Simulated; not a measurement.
**Mg12O13: molecular dynamics (part 3 of 3)**

The same run, continued: Mg12O13 (slab, 25 atoms in the cell); DFT PBE, scalar-relativistic, plane waves, PAW, PAW set soft_1, spin-polarised; cutoff 420 eV, 2×2×1 k-mesh, Fermi–Dirac smearing of 0.05 eV, collinear spins. The structure derives from an entry of the Crystallography Open Database. The input holds or restrains some coordinates. It belongs to a series of runs on one base structure; here: dynamics from the last frame of the run before.

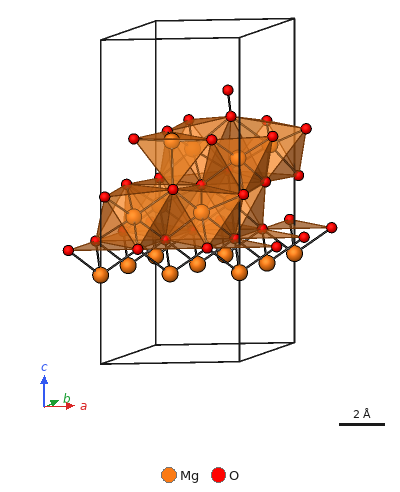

The geometry at step 67 of the log (polyhedral view of the cell of the calculation, with the vacuum cut short, seen slightly off an axis; polyhedra are completed across the faces of the cell).

```
SCF converged after 23 iterations
Magnetization: 3.4380 μB (100.7190 up, 97.2810 down)
Absolute magnetization: 3.5726 μB (∫|ρ↑−ρ↓|, with the PAW one-centre terms)
Spin contamination: 0.0331 ħ² per cell (⟨S²⟩ above its minimum at these occupations)
Per-site moments (μB) at R_I (Å): [(0.0019244345930109358, 0.9168430210716749), (0.019524545402579765, 0.9168430210716749), (0.002834523233987842, 0.9168430210716749), (0.011778125374175837, 0.8898719881218086), (0.0032533491525281776, 0.9168430210716749), (0.024261549882130987, 0.8828623730752857), (0.0035009349900350273, 0.9168430210716749), (0.015167351324440328, 0.8982406464452435), (0.00113050814019705, 0.8277179047797488), (0.05982151633479019, 0.8442193813124099), (-0.00013099270260343, 0.848163710038906), (0.007290007532110841, 0.806592830579938), (-0.00014410568723327238, 0.8419885883231898), (0.07813903123024804, 0.8408065646350612), (1.3810270502428415e-5, 0.806592830579938), (0.05840882144078386, 0.8277179047797488), (0.003349270230016858, 0.7715434521359421), (0.2599051379150962, 0.7729725823240294), (-0.0006964298936041082, 0.8165519157212435), (0.4494143688255287, 0.4960427558334339), (-7.612952806058505e-5, 0.793625076906832), (0.3748486499050097, 0.793625076906832), (-0.0009249547319723946, 0.7729725823240294), (0.3409738581587717, 0.7715434521359421), (0.5637834250377443, 0.4960427558334339)]
Free energy (F): -30475.612542 eV
Harris-Foulkes:  -30475.612542 eV  (|F-HF|=2.52e-8)
Internal energy: -30475.523102 eV  (E = F + TS)
E sigma→0 (E₀):  -30475.567822 eV
Entropy (-TS):   -0.089440 eV (-3.578 meV/atom)
Fermi energy:    0.530924 eV
--- Per-component energies (eV) ---
  E_band       = -5284.662975
  E_kinetic    = 3035.058081
  E_local      = -113540.331561  (includes V_loc(G=0)·N_el)
  E_nonlocal   = 3019.875116
  E_hartree    = 52441.890046
  E_xc         = -1253.316287
  E_vxc        = -1603.210412  (∫ρ·V_xc dr)
  E_paw        = -5723.155730  (= ΣΔE_a)
  E_vpaw       = -1079.867770  (= ΣTr[D̂ρ^β])
  E_aug_tail   = 0.007865  (compensation charges beyond the density's cutoff)
  E_ewald      = 31544.449368
  E_smearing   = -0.089440  (= −TS)
  E_closure    = 0.000000  (closes the sum)
  Σ components = -30475.612542   (vs F -30475.612542, Δ=0.00e0)
--- Forces (eV/Å), atoms counted from 1 ---
  atom   1  Mg    -0.12120585    -0.08516911     1.73802714
  atom   2  O      0.16660552     0.15249747    -1.61724066
  atom   3  Mg     0.07631960     0.14987977     1.59595375
  atom   4  O      0.07071056     0.07776848    -1.18072035
  atom   5  Mg     0.12421974     0.01904077     1.63118550
  atom   6  O      0.10241951    -0.02972153    -1.81055284
  atom   7  Mg    -0.03883793     0.02762338     1.64213581
  atom   8  O      0.07799306     0.23668891    -1.47326937
  atom   9  Mg     0.52002811    -0.11414268     0.00886966
  atom  10  O     -0.58341946     0.00587260    -0.04747029
  atom  11  Mg    -0.24069703    -0.83173970    -0.02001853
  atom  12  O     -0.59987542    -0.56615317    -0.09088886
  atom  13  Mg    -0.30702041    -0.00989127    -0.62788651
  atom  14  O      0.43185718    -0.51312240    -0.12693799
  atom  15  Mg     0.88718951     0.40135029     0.04838554
  atom  16  O     -0.37763663     0.47998674     0.02478776
  atom  17  Mg     0.01745254    -0.57898749     0.00703582
  atom  18  O     -0.33452404     0.93538824     0.14868419
  atom  19  Mg    -0.06117596     0.11706889     0.68843135
  atom  20  O      0.69963793    -0.07419766    -1.64931289
  atom  21  Mg    -0.26622241     0.08512783     0.12597879
  atom  22  O      0.37593356    -0.16699613    -0.19477471
  atom  23  Mg     0.25190697    -0.30257974    -0.64436690
  atom  24  O     -0.32903679     0.82362740     0.02342132
  atom  25  O     -0.54263065    -0.23920989     1.80059879
  max |Σ_I F_I| component: 5.55e-5 eV/Å
--- MD trajectory: 100 steps, t = 0.0 → 100.0 fs ---
  final state: T = 391.4 K   F+E_penalty+E_count = -30475.61254168 eV   E_kin = 0.860143 eV
  conserved energy: peak-to-peak 1.645e-3 eV (6.580e-5 eV/atom) over 100.0 fs
```

### Trajectory as extended XYZ (Å, eV, eV/Å), 4 of the 101 frames kept, from step=0 to step=100
```
25
Lattice="6.2866 0.0000 0.0000 3.1433 5.4444 0.0000 0.0000 0.0000 17.4162" Properties=species:S:1:pos:R:3:forces:R:3 step=0 time_fs=0.0 energy=-30475.86185 temperature=450.0
Mg    0.0000    0.0000    1.0000    0.0531  -0.0058   2.0149
O     4.7150    4.5370    2.2832    0.1364  -0.3452  -2.0121
Mg    1.5717    2.7222    1.0000    0.0224  -0.0336   1.7094
O     3.1433    1.8148    2.2832    0.1711  -0.0921  -0.9794
Mg    3.1433    0.0000    1.0000   -0.0603   0.0212   1.6498
O     7.8583    4.5370    2.2832   -0.1296   0.0282  -2.1532
Mg    4.7150    2.7222    1.0000   -0.0125  -0.0189   1.4775
O     6.2866    1.8148    2.2832   -0.1848   0.1526  -1.9638
Mg    6.2407    3.5892    3.5002    0.4647  -0.1330   0.3545
O     7.7889    2.7972    4.6292    0.2582  -0.2706   0.0224
Mg    4.6456    0.8980    3.6120    0.6842  -0.5365   0.2929
O     6.3798   -0.0121    4.5636   -0.7596  -0.3688   0.1299
Mg    3.2346    3.4768    3.6563   -0.5541   1.0020   0.0106
O     4.7899    2.7155    4.7101    0.1777  -0.2902   0.0385
Mg    1.6453    0.9570    3.7648   -0.2229  -0.3179  -0.2538
O     3.1613   -0.2278    4.6490    0.0249   0.8686   0.2718
Mg    3.2053    1.6965    6.7505    0.0493  -0.0750   0.0975
O     4.8046    0.6772    6.9032   -0.6515   0.1386   0.3510
Mg    4.7191    4.5065    5.9961   -0.7758   0.2514  -0.2038
O     6.4644    3.3291    7.3945   -0.4258   0.4073  -0.6009
Mg    6.1850    1.6633    6.0578    0.7280  -0.4897  -0.7797
O     1.5188    0.8503    6.8069    0.0548  -0.2829   0.1591
Mg    8.0006    4.4753    5.8931    0.0269   0.0997  -0.3133
O     3.1373    3.5851    6.8755    0.7768   0.2690  -0.0226
O     6.8547    3.3256    8.5683    0.1482   0.0215   0.7024
25
Lattice="6.2866 0.0000 0.0000 3.1433 5.4444 0.0000 0.0000 0.0000 17.4162" Properties=species:S:1:pos:R:3:forces:R:3 step=33 time_fs=33.0 energy=-30475.66450 temperature=364.5
Mg    0.0000    0.0000    1.0000    0.0061   0.1270   1.7648
O     4.7150    4.5370    2.2832    0.0710  -0.1248  -1.4428
Mg    1.5717    2.7222    1.0000   -0.0851  -0.0448   1.7684
O     3.1433    1.8148    2.2832    0.0729   0.1286  -1.2234
Mg    3.1433    0.0000    1.0000    0.0072   0.0587   1.7173
O     7.8583    4.5370    2.2832   -0.0428   0.1503  -1.6177
Mg    4.7150    2.7222    1.0000    0.1044  -0.1128   1.6382
O     6.2866    1.8148    2.2832   -0.0463  -0.0162  -1.6492
Mg    6.2444    3.7252    3.6356    0.4173  -0.0863  -0.3926
O     7.7836    2.8559    4.6391   -0.1430  -0.0338  -0.0029
Mg    4.7588    0.8758    3.7316   -0.9449   0.5845  -0.9056
O     6.2598   -0.0332    4.6153    1.0969   0.0909  -0.3604
Mg    3.2365    3.6152    3.5413   -0.3823  -0.3672   0.2867
O     4.8530    2.7386    4.7124   -0.0512   0.0988  -0.3216
Mg    1.6177    1.0076    3.7638    0.2877   0.1378  -1.0388
O     3.0820    0.0514    4.7553    0.4842  -0.6167  -0.1227
Mg    3.3508    1.6172    6.7963   -0.5288  -0.1533  -0.0637
O     5.0013    0.7266    6.9570    0.1420  -0.0872  -0.2985
Mg    4.6058    4.6441    6.0362    0.9763  -0.3084  -0.2164
O     6.4154    3.5801    7.4108    0.2939   0.0530   2.4978
Mg    6.3728    1.7261    5.8375   -0.5833   0.3935   1.2196
O     1.5378    0.9249    6.8519    0.3690   0.1543   0.2214
Mg    8.1823    4.5004    5.9151   -0.6507  -0.5990   0.9446
O     3.3550    3.4893    6.8386   -0.5393   0.5373   0.2226
O     6.5587    3.5566    8.6963   -0.3313   0.0358  -2.6253
25
Lattice="6.2866 0.0000 0.0000 3.1433 5.4444 0.0000 0.0000 0.0000 17.4162" Properties=species:S:1:pos:R:3:forces:R:3 step=67 time_fs=67.0 energy=-30475.60160 temperature=351.7
Mg    0.0000    0.0000    1.0000   -0.0199   0.0429   1.5064
O     4.7150    4.5370    2.2832    0.3242   0.2235  -1.9688
Mg    1.5717    2.7222    1.0000   -0.1312   0.1376   1.1580
O     3.1433    1.8148    2.2832    0.0224   0.1154  -1.1771
Mg    3.1433    0.0000    1.0000    0.0315  -0.1026   1.2305
O     7.8583    4.5370    2.2832   -0.0639   0.1701  -1.5306
Mg    4.7150    2.7222    1.0000    0.1470   0.0686   1.5228
O     6.2866    1.8148    2.2832    0.1551   0.0722  -2.0514
Mg    6.3708    3.8078    3.6283   -0.4775  -0.3742   0.0817
O     7.8036    2.8578    4.6755    0.2583   0.0483   0.0056
Mg    4.6831    1.0004    3.6218    0.6783  -0.0312   0.7547
O     6.4715    0.0085    4.5457   -0.3920   0.2998   0.2243
Mg    3.1104    3.6912    3.5649    0.7477  -0.0846   0.5911
O     4.9054    2.7959    4.5999   -0.2045   0.1702   0.4622
Mg    1.6273    1.0753    3.4573   -0.5423  -0.5935   1.3615
O     3.2771    0.0518    4.8258   -0.2878  -0.1954  -0.3042
Mg    3.4073    1.5913    6.7988    0.1019   0.9118  -0.1962
O     5.1233    0.7862    6.9420   -0.3881  -0.3299   0.0444
Mg    4.7276    4.7154    5.9506   -0.1764   0.1776  -0.1484
O     6.3670    3.9051    7.5198    0.1863  -0.0489  -1.0459
Mg    6.4322    1.8120    5.9340    0.0893  -0.6059  -0.4109
O     1.6222    1.0031    7.0148   -0.3139  -0.2774  -0.4084
Mg    8.1888    4.4067    6.1217    0.1211   0.8089  -0.4651
O     3.4468    3.5765    6.9474    0.2181  -0.4723  -0.2529
O     6.2148    3.7917    8.7279   -0.0838  -0.1311   1.0167
25
Lattice="6.2866 0.0000 0.0000 3.1433 5.4444 0.0000 0.0000 0.0000 17.4162" Properties=species:S:1:pos:R:3:forces:R:3 step=100 time_fs=100.0 energy=-30475.61254 temperature=391.4
Mg    0.0000    0.0000    1.0000   -0.1212  -0.0852   1.7380
O     4.7150    4.5370    2.2832    0.1666   0.1525  -1.6172
Mg    1.5717    2.7222    1.0000    0.0763   0.1499   1.5960
O     3.1433    1.8148    2.2832    0.0707   0.0778  -1.1807
Mg    3.1433    0.0000    1.0000    0.1242   0.0190   1.6312
O     7.8583    4.5370    2.2832    0.1024  -0.0297  -1.8106
Mg    4.7150    2.7222    1.0000   -0.0388   0.0276   1.6421
O     6.2866    1.8148    2.2832    0.0780   0.2367  -1.4733
Mg    6.3607    3.7509    3.5948    0.5200  -0.1141   0.0089
O     7.9279    2.8557    4.7522   -0.5834   0.0059  -0.0475
Mg    4.7634    1.1129    3.7212   -0.2407  -0.8317  -0.0200
O     6.4829    0.1560    4.6215   -0.5999  -0.5662  -0.0909
Mg    3.2241    3.6983    3.7656   -0.3070  -0.0099  -0.6279
O     4.8632    2.9187    4.6993    0.4319  -0.5131  -0.1269
Mg    1.5856    0.9901    3.5272    0.8872   0.4014   0.0484
O     3.3132   -0.0295    4.7122   -0.3776   0.4800   0.0248
Mg    3.4247    1.7856    6.7353    0.0175  -0.5790   0.0070
O     5.0424    0.7682    6.9630   -0.3345   0.9354   0.1487
Mg    4.8407    4.7638    5.8527   -0.0612   0.1171   0.6884
O     6.3475    4.1375    7.6129    0.6996  -0.0742  -1.6493
Mg    6.4655    1.7237    5.9729   -0.2662   0.0851   0.1260
O     1.6669    1.0284    6.9749    0.3759  -0.1670  -0.1948
Mg    8.2068    4.5009    6.2006    0.2519  -0.3026  -0.6444
O     3.5749    3.6441    6.8834   -0.3290   0.8236   0.0234
O     5.9088    4.0074    8.7249   -0.5426  -0.2392   1.8006
```

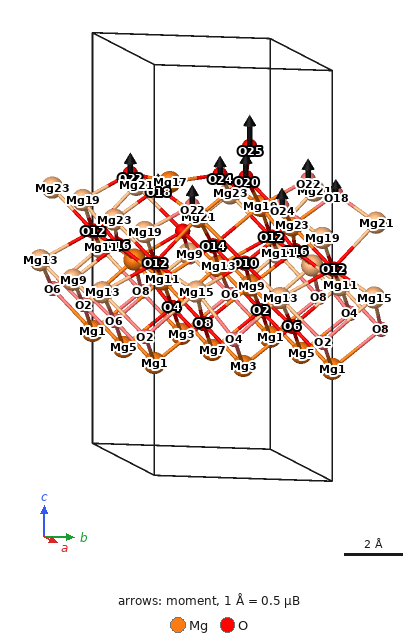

Magnetic moments of the sites as black arrows (ball-and-stick view of the cell of the calculation, with the vacuum cut short, seen slightly off an axis; neighbours outside the cell are drawn fainter; atoms are numbered from 1 in the order of the input); small moments hardly show. The run is collinear, so the axis drawn is arbitrary. Site moments: O25 (0.56 μB); O20 (0.45 μB); O22 (0.37 μB); O24 (0.34 μB); O18 (0.26 μB); O14 (0.08 μB); O10, O16 (0.06 μB). They are counted near the atoms and needn't add up to the moment of the cell.

### Key numbers

| quantity | value |
| --- | --- |
| outcome | finished |
| mean temperature over the second half | 342 K |
| trajectory | 100 steps, 100 fs |
| ensemble | nvt_nose_hoover |
| temperature in the input | 450.0 K |
| time step | 1 fs |
| electrons treated | 198 |
| potential energy (free energy of the electrons) (last step) | −30475.6125 eV |
| Fermi energy (last step) | 0.531 eV |
| net moment of the cell (last step) | 3.44 μB |
| integrated absolute moment (last step) | 3.57 μB |
| largest force (length of the vector) (last step), held atoms and coordinates included | 1.896 eV/Å |
| hardware | 4 threads of Arm Neoverse V1, 24 GiB of memory available, shared host |
| wall time | 35 min (CPU time 2.3 h) |
| peak memory | 1.8 GiB |

### Remarks

The input asks for low accuracy. The k-point mesh may be coarse for a cell of this size, so the results may not be converged. So short a trajectory is not equilibrated.
